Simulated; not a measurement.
ZrCu and related structures: several calculations on one system

## 1. Relaxation

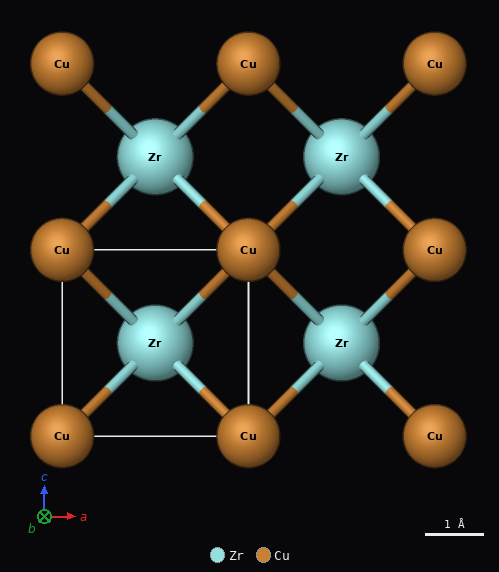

Crystalline ZrCu (set up in Pm-3m), before the relaxation. The picture is a ball-and-stick view of the cell of the calculation, repeated 2 × 1 × 2 with one cell outlined, seen along the b axis.

Method: DFT PBE, scalar-relativistic, plane waves, PAW.

Input file:
```yaml
crystal:
  lattice:
    - [3.25266425, 0.0, 0.0]
    - [0.0, 3.25266425, 0.0]
    - [0.0, 0.0, 3.25266425]
  atoms:
    - { symbol: Zr, position: [0.5, 0.5, 0.5] }
    - { symbol: Cu, position: [0.0, 0.0, 0.0] }
basis:
  ecutwfc: 420
kpoints:
  mp_grid: { grid: [14, 14, 14] }
hamiltonian:
  xc: pbe
scf:
  occupations: { method: gaussian, width: 0.1 }
output:
  forces: true
  stress: true
  eigenvalues: true
relax:
  adjacent_minimum: "off"
  f_tol: 0.005
  max_steps: 80
  cell: { stress_tol: 0.05 }
```

Launched with:
```bash
dft run input.yaml --threads 4 --pin off --max-ram 2560MiB --backend cpu --events-out ev --progress --plain --runs-dir out
```

**Where does the relaxation end?**

No atom moves by more than 0.005 Å relative to the cell. Cell: a = b = c 3.253 → 3.271 Å (+0.6 %). Volume +1.7 %. Near-neighbour distances that change, for instance: Zr1–Zr1 3.253 → 3.271 Å, Zr1–Cu2 2.817 → 2.833 Å. The space group stays Pm-3m (No. 221). Over 2 accepted moves (4 points after the start) the energy falls by 1.8 meV per atom. All forces vanish by symmetry, so only the cell relaxes. The pressure goes from 2.06 to 0.00 GPa. The line search rejected the trial step at point 1 of the run, counted from 0. The SCF was repeated once at an unchanged geometry on a basis and grid sized afresh for the cell, which shifted the energy by 0.1 meV per atom at most.

Step by step:

```tsv
step	E − E(0), meV/atom	pressure, GPa	volume, Å³/atom	note
0	0.00	2.06	17.206	
1	0.80	-2.24	17.845	rejected
2	-1.77	-0.06	17.506	
3	-1.77	0.00	17.497	
4	-1.84	0.00	17.497	same geometry, new basis
```

## 2. Relaxation

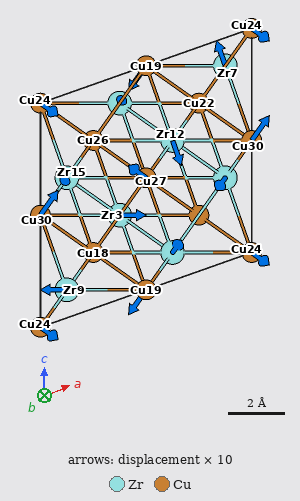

This is a relaxation of a defect cell of composition Zr₁₆Cu₁₅. The starting structure is drawn; blue arrows show the displacements, magnified 10 times.

The picture is a ball-and-stick view of the cell of the calculation, seen along the b axis.

Case: Cu vacancy, atoms relaxed.

Level of theory: DFT PBE, scalar-relativistic, plane waves, PAW.

Input file:
```yaml
crystal:
  lattice:
    - [-6.541808996, 6.541808996, 0.0]
    - [0.0, 6.541808996, -6.541808996]
    - [-6.541808996, 0.0, -6.541808996]
  atoms:
    - { symbol: Zr, position: [0.875, 0.375, 0.375] }
    - { symbol: Zr, position: [0.875, 0.875, 0.375] }
    - { symbol: Zr, position: [0.375, 0.375, 0.375] }
    - { symbol: Zr, position: [0.625, 0.125, 0.125] }
    - { symbol: Zr, position: [0.375, 0.875, 0.375] }
    - { symbol: Zr, position: [0.625, 0.625, 0.125] }
    - { symbol: Zr, position: [0.875, 0.375, 0.875] }
    - { symbol: Zr, position: [0.875, 0.875, 0.875] }
    - { symbol: Zr, position: [0.125, 0.125, 0.125] }
    - { symbol: Zr, position: [0.125, 0.625, 0.125] }
    - { symbol: Zr, position: [0.375, 0.375, 0.875] }
    - { symbol: Zr, position: [0.625, 0.125, 0.625] }
    - { symbol: Zr, position: [0.375, 0.875, 0.875] }
    - { symbol: Zr, position: [0.625, 0.625, 0.625] }
    - { symbol: Zr, position: [0.125, 0.125, 0.625] }
    - { symbol: Zr, position: [0.125, 0.625, 0.625] }
    - { symbol: Cu, position: [0.75, 0.75, 0.25] }
    - { symbol: Cu, position: [0.25, 0.25, 0.25] }
    - { symbol: Cu, position: [0.5, 0.0, 0.0] }
    - { symbol: Cu, position: [0.25, 0.75, 0.25] }
    - { symbol: Cu, position: [0.5, 0.5, 0.0] }
    - { symbol: Cu, position: [0.75, 0.25, 0.75] }
    - { symbol: Cu, position: [0.75, 0.75, 0.75] }
    - { symbol: Cu, position: [0.0, 0.0, 1.0] }
    - { symbol: Cu, position: [0.0, 0.5, 0.0] }
    - { symbol: Cu, position: [0.25, 0.25, 0.75] }
    - { symbol: Cu, position: [0.5, 0.0, 0.5] }
    - { symbol: Cu, position: [0.25, 0.75, 0.75] }
    - { symbol: Cu, position: [0.5, 0.5, 0.5] }
    - { symbol: Cu, position: [0.0, 0.0, 0.5] }
    - { symbol: Cu, position: [0.0, 0.5, 0.5] }
basis:
  ecutwfc: 420
kpoints:
  mp_grid: { grid: [4, 4, 4] }
hamiltonian:
  xc: pbe
scf:
  occupations: { method: gaussian, width: 0.1 }
output:
  forces: true
  stress: true
  eigenvalues: true
  write_density: true
  write_potential: true
  elf: true
  volumetric_format: npy
relax:
  adjacent_minimum: "off"
  f_tol: 0.02
  max_steps: 50
```

Run as
```bash
dft run input.yaml --threads 4 --pin off --max-ram 2560MiB --backend cpu --events-out ev --progress --plain --runs-dir out
```

Q: What happened in the run?

A: Over 3 accepted moves (5 points after the start) the energy falls by 0.200 eV per cell of the calculation. Largest force component: 0.23 eV/Å at the start, 0.0047 eV/Å at the end. The line search rejected the trial step at point 1 of the run, counted from 0. 1 step only repeated the SCF at the same geometry. The largest moves, 0.11 Å, are those of Cu21, Cu24, Cu25, Cu27, Cu29 and Cu30. Cu30 goes along [1 −1 1]. Largest moves by element: Cu 0.11 Å, Zr 0.10 Å. The cell doesn't change. Near-neighbour distances that change, for instance: Zr1–Zr12 3.271 → 3.158 Å, Cu21–Cu28 3.271 → 3.159 Å, Zr12–Cu19 2.833 → 2.931 Å, Zr10–Zr11 3.271 → 3.333 Å.

## 3. Vacancy jump

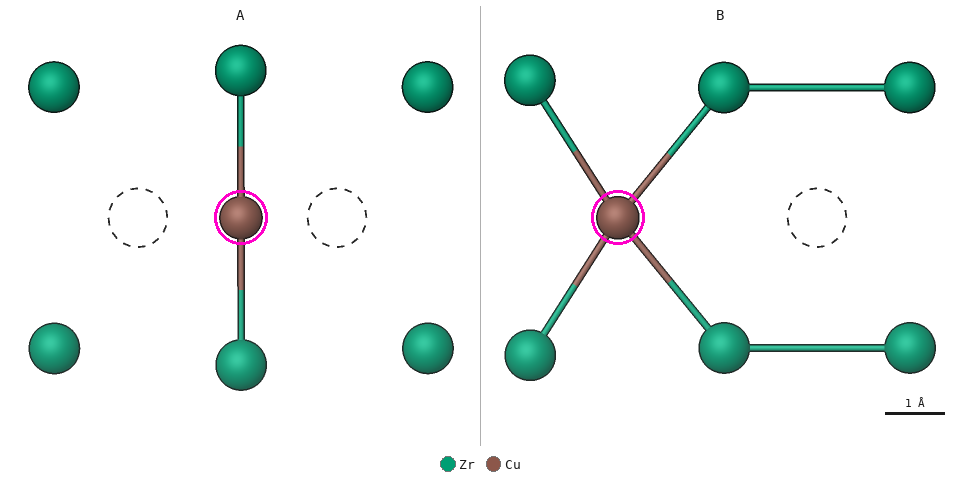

A vacancy jump of copper in ZrCu (Pm-3m phase), in a neutral cell with 31 atoms, whose images lie 9.3 Å apart. One frame is the relaxed vacancy; in the other the neighbouring Cu atom (ringed) was set half-way along its jump of 3.27 Å and all atoms were relaxed in the symmetry of that start. Dashed circles mark empty sites. The picture is a ball-and-stick view of the slice 3.8 Å thick through the jump, out to 4.4 Å from its middle, seen across the jump.

The calculation used an electronic-structure code, DFT PBE, scalar-relativistic, plane waves, PAW. Settings: plane-wave cutoff 420 eV; k-point mesh 4 × 4 × 4; occupations gaussian; smearing width 0.1 eV; no spin polarisation; atoms relaxed in a fixed cell; force threshold 0.02 eV/Å.

What does the half-way point cost?

Frame A is the half-way start after relaxation. It lies 2.19 eV above the relaxed vacancy. The atom stays half-way, on the straight line. The symmetry of the start was kept and can hold it there, so for a path with one hump at the middle this is the barrier or an upper bound to it. There it has 4 Zr as nearest neighbours, the closest at 2.52 Å. Both cells are metallic on the mesh.

## 4. Vacancy jump

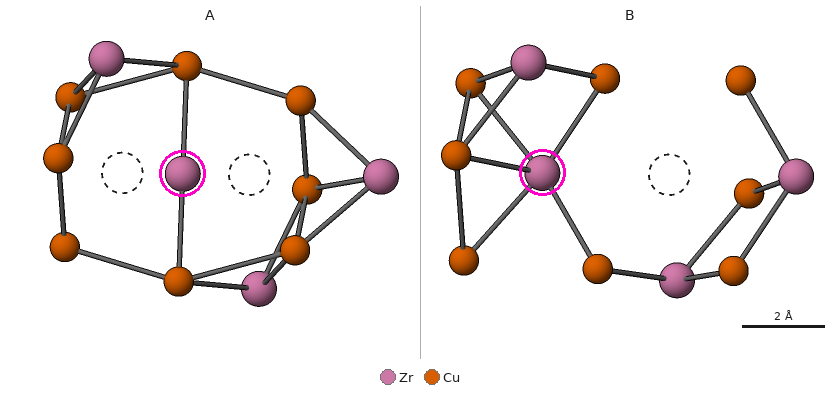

A vacancy jump of zirconium in ZrCu (Pm-3m phase), in a neutral cell with 31 atoms, whose images lie 9.3 Å apart. One frame is the relaxed vacancy; in the other the neighbouring Zr atom (ringed) was set half-way along its jump of 3.27 Å and all atoms were relaxed in the symmetry of that start. Dashed circles mark empty sites. A ball-and-stick model of the slice 3.8 Å thick through the jump, out to 4.8 Å from its middle, seen across the jump.

Theory: DFT PBE, scalar-relativistic, plane waves, PAW. Settings: plane-wave cutoff 420 eV; k-point mesh 4 × 4 × 4; occupations gaussian; smearing width 0.1 eV; no spin polarisation; atoms relaxed in a fixed cell; force threshold 0.02 eV/Å.

### Which frame is the half-way one, and how far apart are the two in energy?

Frame A is the half-way start after relaxation. It lies 0.34 eV below the relaxed vacancy. The atom stays half-way, on the straight line, and this state lies lower. The vacancy kept the symmetry of its start, so it may not be in its lowest state. There it has 4 Cu as nearest neighbours, the closest at 2.68 Å. Both cells are metallic on the mesh.

Wall-clock times, where recorded: PBE cell relaxation (2 atoms), 5.5 s; PBE relaxation (4 runs, 31 atoms), 2.7 to 6.6 min each. They ran on 4 threads of Intel Xeon at 2.3 GHz. The times give a sense of scale, and aren't a controlled comparison. The hosts were shared, and the program was a development build.
